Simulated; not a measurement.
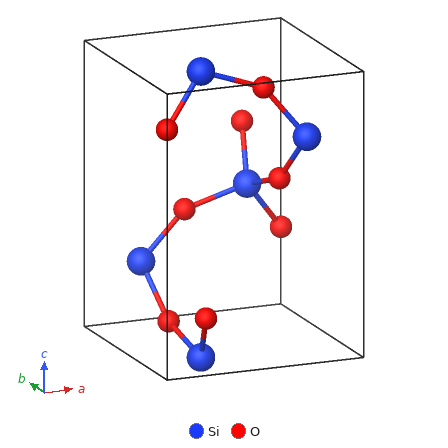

System: SiO₂, space group P4_12_12 (No. 92). The picture shows the conventional cell.

Input of the run:
```
crystal:
  lattice:
    - [5.0342686752, 0.0, 0.0]
    - [0.0, 5.0342686752, 0.0]
    - [0.0, 0.0, 7.0215437282]
  atoms:
    - { symbol: Si, position: [0.2972575854, 0.2972575854, 0.0] }
    - { symbol: Si, position: [0.2027424146, 0.7972575854, 0.25] }
    - { symbol: Si, position: [0.7027424146, 0.7027424146, 0.5] }
    - { symbol: Si, position: [0.7972575854, 0.2027424146, 0.75] }
    - { symbol: O, position: [0.2399111775, 0.1002499002, 0.1774967053] }
    - { symbol: O, position: [0.3997500998, 0.7399111775, 0.4274967053] }
    - { symbol: O, position: [0.7600888225, 0.8997500998, 0.6774967053] }
    - { symbol: O, position: [0.6002499002, 0.2600888225, 0.9274967053] }
    - { symbol: O, position: [0.7399111775, 0.3997500998, 0.5725032947] }
    - { symbol: O, position: [0.8997500998, 0.7600888225, 0.3225032947] }
    - { symbol: O, position: [0.2600888225, 0.6002499002, 0.0725032947] }
    - { symbol: O, position: [0.1002499002, 0.2399111775, 0.8225032947] }
kpoints:
  mp_grid: { grid: [4, 4, 4] }
hamiltonian:
  xc: pbesol
scf:
  occupations: { method: fixed }
phonons:
  method: dfpt
  dielectric: true
  qpoints: [[0, 0, 0]]
  rigid_motions: translations
```

Run as:
```bash
dft run input.yaml --threads 4 --pin off --max-ram 7372MiB --backend cpu --events-out ev --progress --plain --runs-dir out
```

Computed with an electronic-structure code: perturbation theory at the zone centre of a relaxed insulator, optical modes (intensities summed over a level), dielectric tensors and Born charges, a negative frequency is imaginary, spin-unpolarised plane waves. Level: PBEsol.

| setting | value |
| --- | --- |
| periodic directions | 3 |
| potentials | PAW |
| wave cutoff | 420 eV |
| k mesh | 4×4×4 |

Describe the result: the infrared spectrum of the zone-centre phonons.

The strongest infrared line is at 1061.3 cm⁻¹, followed by 1064.3 (48 % of it), 439.8 (25 % of it) and 462.3 (10 % of it).

| frequency (cm⁻¹) | degeneracy | infrared ((debye/Å)²/amu) |
| --- | --- | --- |
| 36.2 | 1 | 0 |
| 109.3 | 1 | 0 |
| 136.4 | 2 | 0.234 |
| 212.5 | 1 | 0 |
| 255.4 | 2 | 0.151 |
| 269.0 | 1 | 0 |
| 279.1 | 1 | 1.71 |
| 343.8 | 1 | 0 |
| 357.9 | 1 | 0 |
| 360.2 | 2 | 3.5 |
| 389.7 | 1 | 0 |
| 413.3 | 1 | 0 |
| 439.8 | 2 | 29.3 |
| 462.3 | 1 | 11.8 |
| 592.5 | 2 | 3.44 |
| 762.0 | 1 | 0 |
| 763.5 | 1 | 0 |
| 764.2 | 1 | 6.62 |
| 769.6 | 2 | 0.036 |
| 1058.7 | 1 | 0 |
| 1061.3 | 2 | 120 |
| 1062.3 | 1 | 0 |
| 1064.3 | 1 | 57.1 |
| 1110.8 | 1 | 0 |
| 1177.3 | 2 | 1.85 |

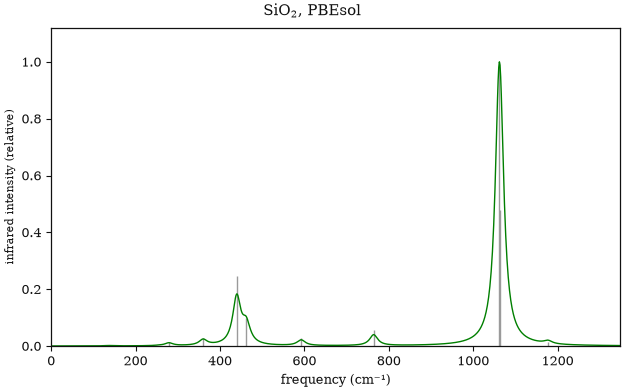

Lines are broadened by Lorentzians of 23 cm⁻¹ full width; the spectrum is scaled to its strongest line. These are zero-field (TO) frequencies; inactive modes don't show.

Timing: the PBEsol phonon run behind this took 94 s (wall time) on 4 threads of Arm Neoverse V1, with a peak memory of 1.5 GiB. The host was shared, so the time is rough. The program was a development build.
